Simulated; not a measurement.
System: CsCl, space group Fm-3m (No. 225).

Structure:
```yaml
crystal:
  lattice:
    - [0.00000, 3.51000, 3.51000]
    - [3.51000, 0.00000, 3.51000]
    - [3.51000, 3.51000, 0.00000]
  atoms:
    - { symbol: Cs, position: [0.00000, 0.00000, 0.00000] }
    - { symbol: Cl, position: [0.50000, 0.50000, 0.50000] }
```

Computed with an electronic-structure code: deformation of a crystal at fixed volume, lengths along the axis scaled against those across it, fractional coordinates fixed, by plane-wave density functional theory with PAW datasets, free energies less that of the undisturbed cell, pressure positive in compression; scalar-relativistic. Level: r2SCAN, no spin polarisation.

| setting | value |
| --- | --- |
| wave cutoff | 500 eV |
| k mesh | 6×6×6 |
| occupations | Gaussian |
| smearing width | 0.05 eV |
| k shift | (0, 0, 0) (mesh steps) |
| start | as given |
| path | tetragonal |
| axis direction | (0, 0, 1) (Cartesian unit vector) |

Describe the result: the energy change, pressure and gap on the k mesh against relative axial ratio. The relative axial ratio takes the values 0.650, 0.707, 0.780, 0.850, 0.920, 0.960, 1.000, 1.050, 1.100, 1.200, 1.300, 1.414, 1.500.

The energy change is 1101 meV/atom at relative axial ratio 0.650 and 348 meV/atom at 1.500; the lowest computed point is at relative axial ratio 1.000 (0 meV/atom), in a single well. The pressure goes from 12.9 GPa at relative axial ratio 0.650 to 6.0 GPa at 1.500, not monotonically, with a low of −0.1 GPa at 1.000. The gap on the k mesh stays open and runs from 1.971 eV at relative axial ratio 0.650 to 4.227 eV at 1.500, with its largest value, 5.468 eV, at 1.000.

| axial ratio relative to the start | energy change (meV/atom) | pressure (GPa) | gap on the k mesh (eV) |
| --- | --- | --- | --- |
| 0.650 | 1101 | 12.9 | 1.971 |
| 0.707 | 592 | 7.6 | 3.195 |
| 0.780 | 245 | 3.4 | 4.243 |
| 0.850 | 88 | 1.3 | 4.871 |
| 0.920 | 20 | 0.3 | 5.250 |
| 0.960 | 4 | 0.0 | 5.387 |
| 1.000 | 0 | −0.1 | 5.468 |
| 1.050 | 6 | 0.0 | 5.406 |
| 1.100 | 21 | 0.3 | 5.320 |
| 1.200 | 71 | 1.2 | 5.094 |
| 1.300 | 142 | 2.5 | 4.825 |
| 1.414 | 249 | 4.4 | 4.491 |
| 1.500 | 348 | 6.0 | 4.227 |

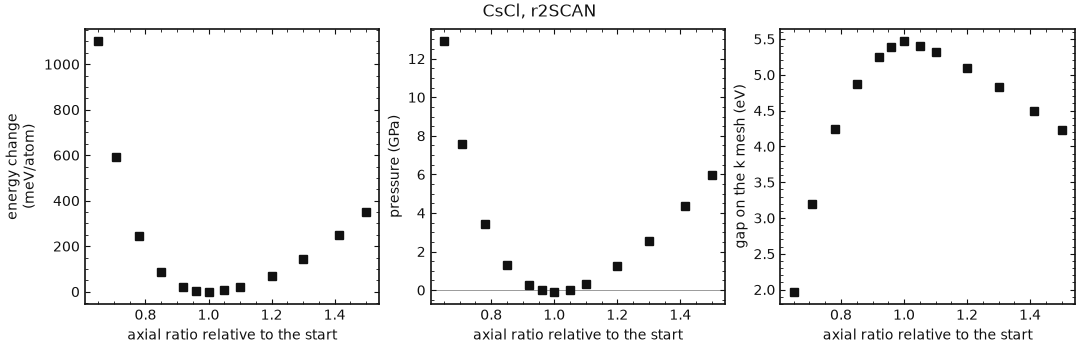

Limits of the calculation: reference crystal is not relaxed.

Time and hardware: 12 of the runs behind this (r2SCAN single point; inputs of 2 atoms) took 4.1 to 8 s of wall time each (median 6.6 s), on one thread of Intel Xeon Platinum 8259CL (Skylake/Cascade Lake). Launch command: `dft run input.yaml --threads 1 --pin off --max-ram 2560MiB --backend cpu --events-out ev --progress --plain --runs-dir out`. The hosts were shared with other jobs. The program was a development build.
